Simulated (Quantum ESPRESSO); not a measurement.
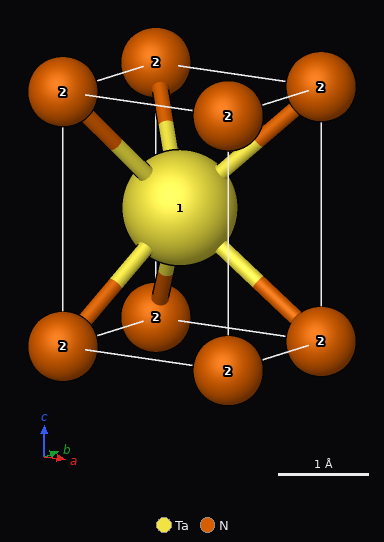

*The input geometry (ball-and-stick view of the cell of the calculation, seen slightly off an axis; atoms are numbered from 1 in the order of the input). An atom can appear more than once, as a periodic image.*

Near neighbours in the periodic cell (some may lie outside the picture): Ta has 6 N at 2.23 Å and 8 Ta at 2.88 to 2.94 Å; N has 6 Ta at 2.23 Å.

Single-point calculation, with input and output: TaN (part 1 of 3)

- system: TaN (2 atoms in the cell)
- method: Kohn-Sham DFT of a periodic cell, PBE, DFT+U, GBRV 1.5 PBE, spin-polarised (Quantum ESPRESSO 7.5)

The structure derives from an entry of the Crystallography Open Database.

What the program printed:
```
This program is part of the open-source Quantum ESPRESSO suite
     for quantum simulation of materials; please cite
         "P. Giannozzi et al., J. Phys.:Condens. Matter 21 395502 (2009);
         "P. Giannozzi et al., J. Phys.:Condens. Matter 29 465901 (2017);
         "P. Giannozzi et al., J. Chem. Phys. 152 154105 (2020);
          URL
     in publications or presentations arising from this work. More details at

     K-points division:     npool     =       2
     Subspace diagonalization in iterative solution of the eigenvalue problem:
     a serial algorithm will be used

     G-vector sticks info
     --------------------
     sticks:   dense  smooth     PW     G-vecs:    dense   smooth      PW
     Sum         955     475    163                23323     8299    1641

     Using Slab Decomposition

     bravais-lattice index     =            0
     lattice parameter (alat)  =       5.5520  a.u.
     unit-cell volume          =     145.4374 (a.u.)^3
     number of atoms/cell      =            2
     number of atomic types    =            2
     number of electrons       =        18.00
     number of Kohn-Sham states=           18
     kinetic-energy cutoff     =      56.0000  Ry
     charge density cutoff     =     448.0000  Ry
     scf convergence threshold =      5.0E-07
     mixing beta               =       0.7000
     number of iterations used =           20  plain     mixing
     Exchange-correlation= SLA  PW   PBE  PBE
                           (   1   4   3   4   0   0   0)
     Hubbard projectors: ortho-atomic
     Hubbard parameters of DFT+U (Dudarev formulation) in eV:
     U(Ta-5d) =  4.0000

     Internal variables: lda_plus_u =T, lda_plus_u_kind = 0

     Internal variables: orbital_resolved =F, hub_pot_fix =F, apply_U = F

     celldm(1)=   5.552017  celldm(2)=   0.000000  celldm(3)=   0.000000
     celldm(4)=   0.000000  celldm(5)=   0.000000  celldm(6)=   0.000000

     crystal axes: (cart. coord. in units of alat)
               a(1) = (   1.000000   0.000000   0.000000 )
               a(2) = (  -0.500000   0.866025   0.000000 )
               a(3) = (   0.000000   0.000000   0.981280 )

     reciprocal axes: (cart. coord. in units 2 pi/alat)
               b(1) = (  1.000000  0.577350 -0.000000 )
               b(2) = (  0.000000  1.154701  0.000000 )
               b(3) = (  0.000000 -0.000000  1.019077 )

     PseudoPot. # 1 for Ta read from file:
     ta_pbe_v1.uspp.F.UPF
     Pseudo is Ultrasoft + core correction, Zval = 13.0
     Generated by new atomic code, or converted to UPF format
     Using radial grid of  921 points,  7 beta functions with:
                l(1) =   0
                l(2) =   0
                l(3) =   1
                l(4) =   1
                l(5) =   2
                l(6) =   2
                l(7) =   3
     Q(r) pseudized with  6 coefficients,  rinner =    1.300   1.300   1.300
                                                       1.300   1.300   1.300
                                                       1.300

     PseudoPot. # 2 for N  read from file:
     n_pbe_v1.2.uspp.F.UPF
     Pseudo is Ultrasoft + core correction, Zval =  5.0
     Generated by new atomic code, or converted to UPF format
     Using radial grid of  729 points,  4 beta functions with:
                l(1) =   0
                l(2) =   0
                l(3) =   1
                l(4) =   1
     Q(r) pseudized with  8 coefficients,  rinner =    0.900   0.900   0.900

     atomic species   valence    mass     pseudopotential
     Ta               13.00   180.94790     Ta( 1.00)
     N                 5.00    14.00700     N ( 1.00)

     Starting magnetic structure
     atomic species   magnetization
     Ta              0.154
     N               0.000

     No symmetry found

   Cartesian axes

     site n.     atom                  positions (alat units)
         1        Ta     tau(   1) = (   0.0000000   0.5773503   0.4906401  )
         2        N      tau(   2) = (   0.0000000   0.0000000   0.0000000  )

     number of k points=    92  Gaussian smearing, width (Ry)=  0.0037
                       cart. coord. in units 2pi/alat
        k(    1) = (   0.0000000   0.0000000   0.0000000), wk =   0.0055556
        k(    2) = (   0.0000000   0.0000000   0.2038154), wk =   0.0111111
        k(    3) = (   0.0000000   0.0000000   0.4076308), wk =   0.0111111
        k(    4) = (   0.0000000   0.1924501   0.0000000), wk =   0.0111111
        k(    5) = (   0.0000000   0.1924501   0.2038154), wk =   0.0111111
        k(    6) = (   0.0000000   0.1924501   0.4076308), wk =   0.0111111
        k(    7) = (   0.0000000   0.1924501  -0.4076308), wk =   0.0111111
        k(    8) = (   0.0000000   0.1924501  -0.2038154), wk =   0.0111111
        k(    9) = (   0.0000000   0.3849002   0.0000000), wk =   0.0111111
        k(   10) = (   0.0000000   0.3849002   0.2038154), wk =   0.0111111
        k(   11) = (   0.0000000   0.3849002   0.4076308), wk =   0.0111111
        k(   12) = (   0.0000000   0.3849002  -0.4076308), wk =   0.0111111
        k(   13) = (   0.0000000   0.3849002  -0.2038154), wk =   0.0111111
        k(   14) = (   0.0000000  -0.5773503   0.0000000), wk =   0.0055556
        k(   15) = (   0.0000000  -0.5773503   0.2038154), wk =   0.0111111
        k(   16) = (   0.0000000  -0.5773503   0.4076308), wk =   0.0111111
        k(   17) = (   0.1666667   0.0962250   0.0000000), wk =   0.0111111
        k(   18) = (   0.1666667   0.0962250   0.2038154), wk =   0.0111111
        k(   19) = (   0.1666667   0.0962250   0.4076308), wk =   0.0111111
        k(   20) = (   0.1666667   0.0962250  -0.4076308), wk =   0.0111111
        k(   21) = (   0.1666667   0.0962250  -0.2038154), wk =   0.0111111
        k(   22) = (   0.1666667   0.2886751   0.0000000), wk =   0.0111111
        k(   23) = (   0.1666667   0.2886751   0.2038154), wk =   0.0111111
        k(   24) = (   0.1666667   0.2886751   0.4076308), wk =   0.0111111
        k(   25) = (   0.1666667   0.2886751  -0.4076308), wk =   0.0111111
        k(   26) = (   0.1666667   0.2886751  -0.2038154), wk =   0.0111111
        k(   27) = (   0.1666667   0.4811252   0.0000000), wk =   0.0111111
        k(   28) = (   0.1666667   0.4811252   0.2038154), wk =   0.0111111
        k(   29) = (   0.1666667   0.4811252   0.4076308), wk =   0.0111111
        k(   30) = (   0.1666667   0.4811252  -0.4076308), wk =   0.0111111
        k(   31) = (   0.1666667   0.4811252  -0.2038154), wk =   0.0111111
        k(   32) = (   0.1666667  -0.4811252   0.0000000), wk =   0.0111111
        k(   33) = (   0.1666667  -0.4811252   0.2038154), wk =   0.0111111
        k(   34) = (   0.1666667  -0.4811252   0.4076308), wk =   0.0111111
        k(   35) = (   0.1666667  -0.4811252  -0.4076308), wk =   0.0111111
        k(   36) = (   0.1666667  -0.4811252  -0.2038154), wk =   0.0111111
        k(   37) = (   0.1666667  -0.2886751   0.0000000), wk =   0.0111111
        k(   38) = (   0.1666667  -0.2886751   0.2038154), wk =   0.0111111
        k(   39) = (   0.1666667  -0.2886751   0.4076308), wk =   0.0111111
        k(   40) = (   0.1666667  -0.2886751  -0.4076308), wk =   0.0111111
        k(   41) = (   0.1666667  -0.2886751  -0.2038154), wk =   0.0111111
        k(   42) = (   0.1666667  -0.0962250   0.0000000), wk =   0.0111111
        k(   43) = (   0.1666667  -0.0962250   0.2038154), wk =   0.0111111
        k(   44) = (   0.1666667  -0.0962250   0.4076308), wk =   0.0111111
        k(   45) = (   0.1666667  -0.0962250  -0.4076308), wk =   0.0111111
        k(   46) = (   0.1666667  -0.0962250  -0.2038154), wk =   0.0111111
        k(   47) = (   0.3333333   0.1924501   0.0000000), wk =   0.0111111
        k(   48) = (   0.3333333   0.1924501   0.2038154), wk =   0.0111111
        k(   49) = (   0.3333333   0.1924501   0.4076308), wk =   0.0111111
        k(   50) = (   0.3333333   0.1924501  -0.4076308), wk =   0.0111111
        k(   51) = (   0.3333333   0.1924501  -0.2038154), wk =   0.0111111
        k(   52) = (   0.3333333   0.3849002   0.0000000), wk =   0.0111111
        k(   53) = (   0.3333333   0.3849002   0.2038154), wk =   0.0111111
        k(   54) = (   0.3333333   0.3849002   0.4076308), wk =   0.0111111
        k(   55) = (   0.3333333   0.3849002  -0.4076308), wk =   0.0111111
        k(   56) = (   0.3333333   0.3849002  -0.2038154), wk =   0.0111111
        k(   57) = (   0.3333333   0.5773503   0.0000000), wk =   0.0111111
        k(   58) = (   0.3333333   0.5773503   0.2038154), wk =   0.0111111
        k(   59) = (   0.3333333   0.5773503   0.4076308), wk =   0.0111111
        k(   60) = (   0.3333333   0.5773503  -0.4076308), wk =   0.0111111
        k(   61) = (   0.3333333   0.5773503  -0.2038154), wk =   0.0111111
        k(   62) = (   0.3333333  -0.3849002   0.0000000), wk =   0.0111111
        k(   63) = (   0.3333333  -0.3849002   0.2038154), wk =   0.0111111
        k(   64) = (   0.3333333  -0.3849002   0.4076308), wk =   0.0111111
        k(   65) = (   0.3333333  -0.3849002  -0.4076308), wk =   0.0111111
        k(   66) = (   0.3333333  -0.3849002  -0.2038154), wk =   0.0111111
        k(   67) = (   0.3333333  -0.1924501   0.0000000), wk =   0.0111111
        k(   68) = (   0.3333333  -0.1924501   0.2038154), wk =   0.0111111
        k(   69) = (   0.3333333  -0.1924501   0.4076308), wk =   0.0111111
        k(   70) = (   0.3333333  -0.1924501  -0.4076308), wk =   0.0111111
        k(   71) = (   0.3333333  -0.1924501  -0.2038154), wk =   0.0111111
        k(   72) = (   0.3333333  -0.0000000   0.0000000), wk =   0.0111111
        k(   73) = (   0.3333333  -0.0000000   0.2038154), wk =   0.0111111
        k(   74) = (   0.3333333  -0.0000000   0.4076308), wk =   0.0111111
        k(   75) = (   0.3333333  -0.0000000  -0.4076308), wk =   0.0111111
        k(   76) = (   0.3333333  -0.0000000  -0.2038154), wk =   0.0111111
        k(   77) = (  -0.5000000  -0.2886751   0.0000000), wk =   0.0055556
        k(   78) = (  -0.5000000  -0.2886751   0.2038154), wk =   0.0111111
        k(   79) = (  -0.5000000  -0.2886751   0.4076308), wk =   0.0111111
        k(   80) = (  -0.5000000  -0.0962250   0.0000000), wk =   0.0111111
        k(   81) = (  -0.5000000  -0.0962250   0.2038154), wk =   0.0111111
        k(   82) = (  -0.5000000  -0.0962250   0.4076308), wk =   0.0111111
        k(   83) = (  -0.5000000  -0.0962250  -0.4076308), wk =   0.0111111
        k(   84) = (  -0.5000000  -0.0962250  -0.2038154), wk =   0.0111111
        k(   85) = (  -0.5000000   0.0962250   0.0000000), wk =   0.0111111
        k(   86) = (  -0.5000000   0.0962250   0.2038154), wk =   0.0111111
        k(   87) = (  -0.5000000   0.0962250   0.4076308), wk =   0.0111111
        k(   88) = (  -0.5000000   0.0962250  -0.4076308), wk =   0.0111111
        k(   89) = (  -0.5000000   0.0962250  -0.2038154), wk =   0.0111111
        k(   90) = (  -0.5000000  -0.8660254   0.0000000), wk =   0.0055556
        k(   91) = (  -0.5000000  -0.8660254   0.2038154), wk =   0.0111111
        k(   92) = (  -0.5000000  -0.8660254   0.4076308), wk =   0.0111111

     Dense  grid:    23323 G-vectors     FFT dimensions: (  40,  40,  40)

     Smooth grid:     8299 G-vectors     FFT dimensions: (  27,  27,  25)

     Generating pointlists ...
     new r_m :   0.3125 (alat units)  1.7352 (a.u.) for type    1
     new r_m :   0.3125 (alat units)  1.7352 (a.u.) for type    2

     The initial density is read from file :
     ./tmp/pwscf.save/charge-density

     negative rho (up, down):  4.991E-02 4.848E-02
     Number of Hubbard iterations with fixed ns =  5

     STARTING HUBBARD OCCUPATIONS:

     =================== HUBBARD OCCUPATIONS ===================
     ------------------------ ATOM    1 ------------------------
     Tr[ns(  1)] (up, down, total) =   2.00000  0.00000  2.00000
     Atomic magnetic moment for atom   1 =   2.00000
     SPIN  1
     eigenvalues:
      -0.000 -0.000  0.000  1.000  1.000
     eigenvectors (columns):
       0.109  0.385 -0.542  0.508 -0.537
       0.484  0.515  0.188 -0.612 -0.302
       0.255 -0.629  0.334  0.095 -0.647
       0.243  0.344  0.661  0.592  0.189
       0.794 -0.269 -0.350  0.092  0.408
     occupation matrix ns (before diag.):
       0.546 -0.149  0.396  0.199 -0.172
      -0.149  0.466  0.137 -0.419 -0.179
       0.396  0.137  0.427 -0.066 -0.255
       0.199 -0.419 -0.066  0.386  0.132
      -0.172 -0.179 -0.255  0.132  0.175
     SPIN  2
     eigenvalues:
       0.000  0.000  0.000  0.000  0.000
     eigenvectors (columns):
       1.000  0.000  0.000  0.000  0.000
       0.000  1.000  0.000  0.000  0.000
       0.000  0.000  1.000  0.000  0.000
       0.000  0.000  0.000  1.000  0.000
       0.000  0.000  0.000  0.000  1.000
     occupation matrix ns (before diag.):
       0.000  0.000  0.000  0.000  0.000
       0.000  0.000  0.000  0.000  0.000
       0.000  0.000  0.000  0.000  0.000
       0.000  0.000  0.000  0.000  0.000
       0.000  0.000  0.000  0.000  0.000

     Number of occupied Hubbard levels =    2.0000

     Atomic wfc used for Hubbard projectors are orthogonalized

     Starting wfcs are   17 randomized atomic wfcs +    1 random wfcs

     Self-consistent Calculation

     iteration #  1     ecut=    56.00 Ry     beta= 0.70
     Davidson diagonalization with overlap
     ethr =  1.00E-05,  avg # of iterations =  8.5

     =================== HUBBARD OCCUPATIONS ===================
     ------------------------ ATOM    1 ------------------------
     Tr[ns(  1)] (up, down, total) =   2.88947  2.34621  5.23567
     Atomic magnetic moment for atom   1 =   0.54326
     SPIN  1
     eigenvalues:
       0.454  0.461  0.481  0.737  0.757
     eigenvectors (columns):
       0.590 -0.109 -0.257  0.758  0.017
       0.303 -0.578  0.427 -0.161 -0.604
      -0.738 -0.233 -0.095  0.517 -0.353
      -0.110 -0.259  0.691  0.269  0.609
      -0.054 -0.730 -0.515 -0.245  0.373
     occupation matrix ns (before diag.):
       0.618 -0.040  0.110  0.056 -0.047
      -0.040  0.579  0.041 -0.115 -0.060
       0.110  0.041  0.568 -0.027 -0.073
       0.056 -0.115 -0.027  0.600  0.042
      -0.047 -0.060 -0.073  0.042  0.524
     SPIN  2
     eigenvalues:
       0.438  0.438  0.477  0.477  0.517
     eigenvectors (columns):
      -0.000  0.000  0.000 -0.000 -1.000
      -0.403  0.915 -0.000 -0.000  0.000
       0.915  0.403 -0.000  0.000 -0.000
       0.000  0.000  0.954 -0.300  0.000
       0.000 -0.000 -0.300 -0.954  0.000
     occupation matrix ns (before diag.):
       0.517 -0.000  0.000 -0.000 -0.000
      -0.000  0.438  0.000 -0.000  0.000
       0.000  0.000  0.438 -0.000 -0.000
      -0.000 -0.000 -0.000  0.477  0.000
      -0.000  0.000 -0.000  0.000  0.477

     Number of occupied Hubbard levels =    5.2357

     RESET ns to initial values (iter <= mixing_fixed_ns)

     negative rho (up, down):  5.057E-02 5.014E-02

     total energy              =    -159.81489716 Ry
     estimated scf accuracy    <       3.23546024 Ry

     total magnetization       =     0.24 Bohr mag/cell
     absolute magnetization    =     0.73 Bohr mag/cell

     iteration #  2     ecut=    56.00 Ry     beta= 0.70
     Davidson diagonalization with overlap
     ethr =  1.00E-02,  avg # of iterations =  2.0

     RESET ns to initial values (iter <= mixing_fixed_ns)
```

The PBE+U single point behind this (2 atoms in its input) took 1.7 min of wall time on 2 MPI ranks of Arm Neoverse V2. The host was shared, so the time is rough.
